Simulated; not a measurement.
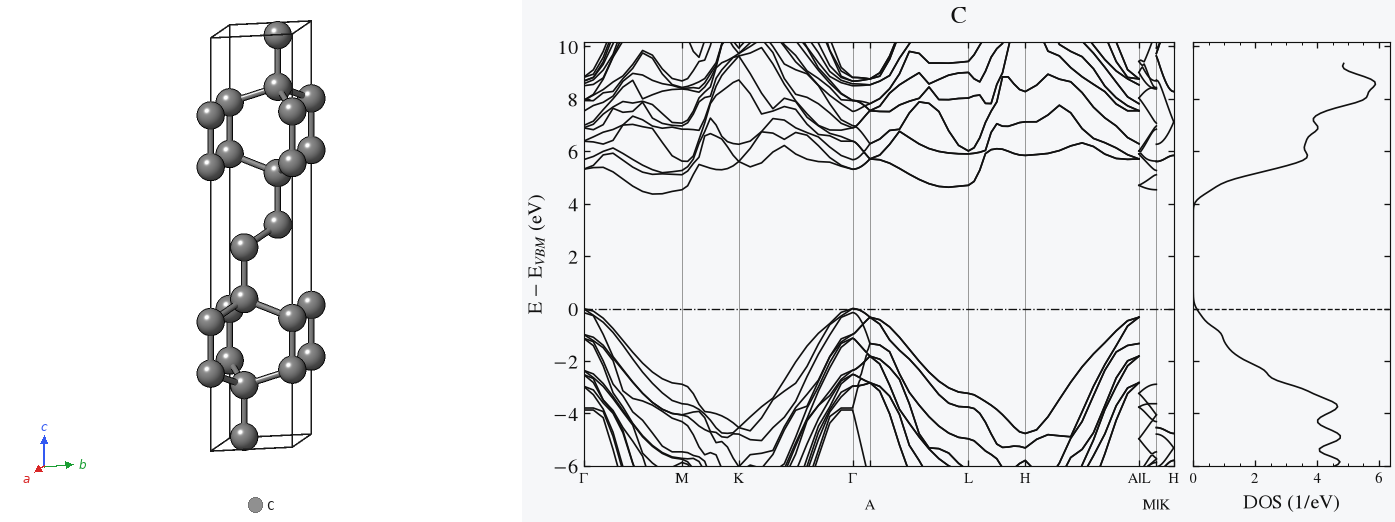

Band structure and density of states, beside the structure. Energies are counted from the top of the valence band. The DOS curve is built from the levels of the k mesh with Gaussians 0.55 eV wide, which also blur the band edges; ripples of that width can come from the mesh.

System: C, space group P6_3/mmc, 12 atoms in the cell.

```cif
data_structure
_symmetry_space_group_name_H-M 'P 1'
_symmetry_Int_Tables_number 1
_cell_length_a 2.5221
_cell_length_b 2.5221
_cell_length_c 12.3557
_cell_angle_alpha 90.000
_cell_angle_beta 90.000
_cell_angle_gamma 120.000
_cell_volume 68.06
loop_
_atom_site_label
_atom_site_type_symbol
_atom_site_fract_x
_atom_site_fract_y
_atom_site_fract_z
_atom_site_occupancy
C1 C 0.66667 0.33333 0.35417 1
C2 C 0.33333 0.66667 0.85417 1
C3 C 0.66667 0.33333 0.14583 1
C4 C 0.33333 0.66667 0.64583 1
C5 C 0.66667 0.33333 0.47917 1
C6 C 0.33333 0.66667 0.97917 1
C7 C 0.66667 0.33333 0.02083 1
C8 C 0.33333 0.66667 0.52083 1
C9 C 0.00000 0.00000 0.81250 1
C10 C 0.00000 0.00000 0.31250 1
C11 C 0.00000 0.00000 0.68750 1
C12 C 0.00000 0.00000 0.18750 1
```

Computed with an electronic-structure code: PBE, NC, no spin polarisation, no spin-orbit coupling, 12×12×3 k mesh, 1116 eV cutoff, Fermi-Dirac smearing of 0.05 eV.

Question: Read off the fundamental gap and say whether it is direct.

Answer: The material is gapped. The gap along this path is 4.37 eV and indirect, from the valence-band top at Γ to the conduction-band bottom between Γ and M; the smallest direct gap is 5.32 eV, at Γ.

Question: What are the direct gaps at Γ, L and A?

Answer: The direct gaps are 5.32 eV at Γ, 7.94 eV at L and 6.04 eV at A.

Question: How many bands meet at the valence-band top?

Answer: Two bands meet at the valence-band top at Γ: it is doubly degenerate (spin aside). The next level lies only 0.15 eV lower.

LDA, GGA and most meta-GGA functionals understate gaps. This is a hexagonal form of diamond, not graphite.

A run of the PBE band structure behind this (12 atoms in its input) needed 25 s on 4 threads of Arm Neoverse V1, with a peak memory of 0.94 GiB. Launch command: `dft run input.yaml --threads 4 --pin off --max-ram 11264MiB --backend cpu --events-out ev --progress --plain --runs-dir out`. The host was shared with other jobs. The program was a development build.
